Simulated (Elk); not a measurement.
# HfCo: single-point calculation (part 2 of 2)

Continued. System: HfCo (2 atoms in the cell). Method: DFT, PBE, all-electron APW+lo, Dirac cores, scalar-relativistic bands, spin-polarised (Elk 11.2.3 (patched build)); R·Gmax 7.5, 8×8×8 k-mesh, collinear spins. The structure derives from an entry of the Crystallography Open Database. It belongs to a series of runs on one base structure; here: magnetic structure factors without spin-orbit coupling, Elk.

Geometry of the input (Å; fractional positions):
```
3.1640  0.0000  0.0000
0.0000  3.1640  0.0000
0.0000  0.0000  3.1640
Hf 0.5000  0.5000  0.5000
Co 0.0000  0.0000  0.0000
```

## INFO.OUT, continued
```
Moments :
 interstitial                :  -0.1507268730
 muffin-tins
  species : 1 (Hf)
   atom 1                    :  -0.1430598695
  species : 2 (Co)
   atom 1                    :    1.130882935
 total in muffin-tins        :   0.9878230654
 total moment                :   0.8370961924

┌─────────────────┐
│ Loop number : 2 │
└─────────────────┘

Energies :
 Fermi                       :     0.24544933350282
 sum of occupied eigenvalues :     -10038.278893519
 electron kinetic            :      18301.903482114
 core electron kinetic       :      17629.022327834
 Coulomb                     :     -34423.647817096
 Coulomb potential           :     -27857.428351239
 nuclear-nuclear             :     -1663.7026319627
 electron-nuclear            :     -37701.386551244
 Hartree                     :      4941.4413661103
 Madelung                    :     -20494.933641477
 xc potential                :     -482.68431375876
 xc effective B-field        :    -0.34338721657190E-01
 external B-field            :      0.0000000000000
 exchange                    :     -364.21036060668
 correlation                 :     -5.6104567040539
 electron entropic           :    -0.38362579505674E-03
 total energy                :     -16491.565535919
 (external B-field energy excluded from total)

Charges :
 core                        :    58.00000000
 valence                     :    41.00000000
 interstitial                :    3.201549127
 muffin-tins (core leakage)
  species : 1 (Hf)
   atom 1                    :    69.39934069     (  0.9972844879E-06)
  species : 2 (Co)
   atom 1                    :    26.39911018     (  0.1326954381E-02)
 total in muffin-tins        :    95.79845087
 total calculated charge     :    98.99856477
 total charge                :    99.00000000
 error                       :   0.1435228238E-02

Moments :
 interstitial                :  -0.1571320323
 muffin-tins
  species : 1 (Hf)
   atom 1                    :  -0.1514956051
  species : 2 (Co)
   atom 1                    :    1.163018392
 total in muffin-tins        :    1.011522786
 total moment                :   0.8543907541

RMS change in Kohn-Sham potential (target) :    1.913043784     (  0.1000000000E-05)
Absolute change in total energy (target)   :   0.3415286717E-01 (  0.1000000000E-04)

[... loops left out ...]

┌──────────────────┐
│ Loop number : 25 │
└──────────────────┘

Energies :
 Fermi                       :     0.37772922166217
 sum of occupied eigenvalues :     -10031.258876601
 electron kinetic            :      18303.185396802
 core electron kinetic       :      17628.959849463
 Coulomb                     :     -34424.880546812
 Coulomb potential           :     -27851.469792181
 nuclear-nuclear             :     -1663.7026319627
 electron-nuclear            :     -37709.830645128
 Hartree                     :      4948.6527302787
 Madelung                    :     -20499.145650722
 xc potential                :     -482.94306062839
 xc effective B-field        :    -0.31420537394149E-01
 external B-field            :      0.0000000000000
 exchange                    :     -364.02268832401
 correlation                 :     -5.6135240639445
 electron entropic           :    -0.33983407511276E-03
 total energy                :     -16491.331702232
 (external B-field energy excluded from total)

Charges :
 core                        :    58.00000000
 valence                     :    41.00000000
 interstitial                :    3.323096239
 muffin-tins (core leakage)
  species : 1 (Hf)
   atom 1                    :    69.90484569     (  0.8815751542E-06)
  species : 2 (Co)
   atom 1                    :    25.77205807     (  0.1310735405E-02)
 total in muffin-tins        :    95.67690376
 total calculated charge     :    98.99854081
 total charge                :    99.00000000
 error                       :   0.1459188601E-02

Moments :
 interstitial                :  -0.6152752549E-01
 muffin-tins
  species : 1 (Hf)
   atom 1                    :  -0.7678310138E-01
  species : 2 (Co)
   atom 1                    :    1.055008274
 total in muffin-tins        :   0.9782251728
 total moment                :   0.9166976473

RMS change in Kohn-Sham potential (target) :   0.5600404991E-06 (  0.1000000000E-05)
Absolute change in total energy (target)   :   0.9262559615E-05 (  0.1000000000E-04)

Convergence targets achieved

┌──────────────────┐
│ Loop number : 26 │
└──────────────────┘

Energies :
 Fermi                       :     0.37772972316466
 sum of occupied eigenvalues :     -10031.258871767
 electron kinetic            :      18303.185407720
 core electron kinetic       :      17628.959856432
 Coulomb                     :     -34424.880549338
 Coulomb potential           :     -27851.469795501
 nuclear-nuclear             :     -1663.7026319627
 electron-nuclear            :     -37709.830644944
 Hartree                     :      4948.6527275677
 Madelung                    :     -20499.145651588
 xc potential                :     -482.94306228589
 xc effective B-field        :    -0.31422310094963E-01
 external B-field            :      0.0000000000000
 exchange                    :     -364.02268940655
 correlation                 :     -5.6135239807864
 electron entropic           :    -0.33981437191910E-03
 total energy                :     -16491.331694820
 (external B-field energy excluded from total)

Charges :
 core                        :    58.00000000
 valence                     :    41.00000000
 interstitial                :    3.323096992
 muffin-tins (core leakage)
  species : 1 (Hf)
   atom 1                    :    69.90484569     (  0.8815746284E-06)
  species : 2 (Co)
   atom 1                    :    25.77205732     (  0.1310734898E-02)
 total in muffin-tins        :    95.67690301
 total calculated charge     :    98.99854081
 total charge                :    99.00000000
 error                       :   0.1459188860E-02

Moments :
 interstitial                :  -0.6153683307E-01
 muffin-tins
  species : 1 (Hf)
   atom 1                    :  -0.7679714227E-01
  species : 2 (Co)
   atom 1                    :    1.055038774
 total in muffin-tins        :   0.9782416318
 total moment                :   0.9167047987

┌──────────────────────────────┐
│ Self-consistent loop stopped │
└──────────────────────────────┘

Warning : core states of species 2 leak from the muffin-tin :   0.1310734898E-02

Wrote STATE.OUT
```

## File LINENGY.OUT
```
Species : 1 (Hf), atom : 1
 APW functions :
  l = 0, energy derivative = 0 :   0.1500000000
  l = 1, energy derivative = 0 :   0.1500000000
  l = 2, energy derivative = 0 :   0.1500000000
  l = 3, energy derivative = 0 :   0.1500000000
  l = 4, energy derivative = 0 :   0.1500000000
  l = 5, energy derivative = 0 :   0.1500000000
  l = 6, energy derivative = 0 :   0.1500000000
  l = 7, energy derivative = 0 :   0.1500000000
  l = 8, energy derivative = 0 :   0.1500000000
  l = 9, energy derivative = 0 :   0.1500000000
 local-orbital functions :
  l.o. = 1, l = 0, energy derivative = 0 :   0.1500000000
  l.o. = 1, l = 0, energy derivative = 1 :   0.1500000000
  l.o. = 2, l = 1, energy derivative = 0 :   0.1500000000
  l.o. = 2, l = 1, energy derivative = 1 :   0.1500000000
  l.o. = 3, l = 2, energy derivative = 0 :   0.1500000000
  l.o. = 3, l = 2, energy derivative = 1 :   0.1500000000
  l.o. = 4, l = 3, energy derivative = 0 :   0.1500000000
  l.o. = 4, l = 3, energy derivative = 1 :   0.1500000000
  l.o. = 5, l = 3, energy derivative = 0 :   0.1500000000
  l.o. = 5, l = 3, energy derivative = 0 :  -0.5751909382E-01
  l.o. = 6, l = 0, energy derivative = 0 :   0.1500000000
  l.o. = 6, l = 0, energy derivative = 0 :   -1.897417618
  l.o. = 7, l = 1, energy derivative = 0 :   0.1500000000
  l.o. = 7, l = 1, energy derivative = 0 :  -0.7384344720
  l.o. = 8, l = 3, energy derivative = 0 :   0.1500000000
  l.o. = 8, l = 3, energy derivative = 1 :   0.1500000000
  l.o. = 8, l = 3, energy derivative = 2 :   0.1500000000

Species : 2 (Co), atom : 1
 APW functions :
  l = 0, energy derivative = 0 :   0.1500000000
  l = 1, energy derivative = 0 :   0.1500000000
  l = 2, energy derivative = 0 :   0.1500000000
  l = 3, energy derivative = 0 :   0.1500000000
  l = 4, energy derivative = 0 :   0.1500000000
  l = 5, energy derivative = 0 :   0.1500000000
  l = 6, energy derivative = 0 :   0.1500000000
  l = 7, energy derivative = 0 :   0.1500000000
  l = 8, energy derivative = 0 :   0.1500000000
  l = 9, energy derivative = 0 :   0.1500000000
 local-orbital functions :
  l.o. = 1, l = 0, energy derivative = 0 :   0.1500000000
  l.o. = 1, l = 0, energy derivative = 1 :   0.1500000000
  l.o. = 2, l = 1, energy derivative = 0 :   0.1500000000
  l.o. = 2, l = 1, energy derivative = 1 :   0.1500000000
  l.o. = 3, l = 2, energy derivative = 0 :   0.1500000000
  l.o. = 3, l = 2, energy derivative = 1 :   0.1500000000
  l.o. = 4, l = 1, energy derivative = 0 :   0.1500000000
  l.o. = 4, l = 1, energy derivative = 0 :   -1.766479816
  l.o. = 5, l = 2, energy derivative = 0 :   0.1500000000
  l.o. = 5, l = 2, energy derivative = 0 :   0.3566385075
  l.o. = 6, l = 2, energy derivative = 0 :   0.1500000000
  l.o. = 6, l = 2, energy derivative = 1 :   0.1500000000
  l.o. = 6, l = 2, energy derivative = 2 :   0.1500000000
```

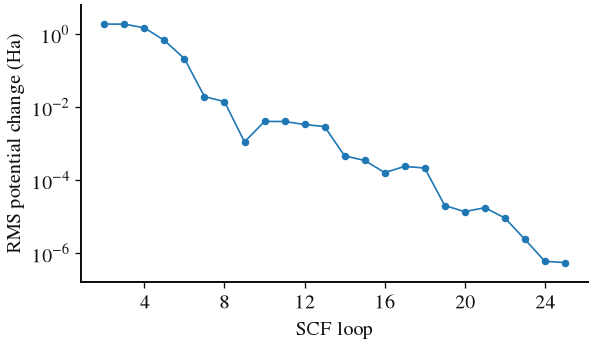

Fig. 1: Convergence of the self-consistent field: RMS potential change against the SCF loop. The residual comes down, with one marked jump up, by a factor of about 4, at step 10.

## Key numbers

```tsv
quantity	value
outcome	converged
space group (tolerance 0.01 Å)	Pm-3m (221)
total energy	−16491.331695 hartree
Fermi energy	0.377730 hartree
wall time	49 s (CPU time 93 s)
peak memory	0.09 GiB
```

The electronic state found may not be the lowest one. The program warns: core states of species 2 leak from the muffin-tin. Spin–orbit coupling is left out, which matters for Hf.

Hardware used: 2 threads of Arm Neoverse V1. The host was shared with other jobs.
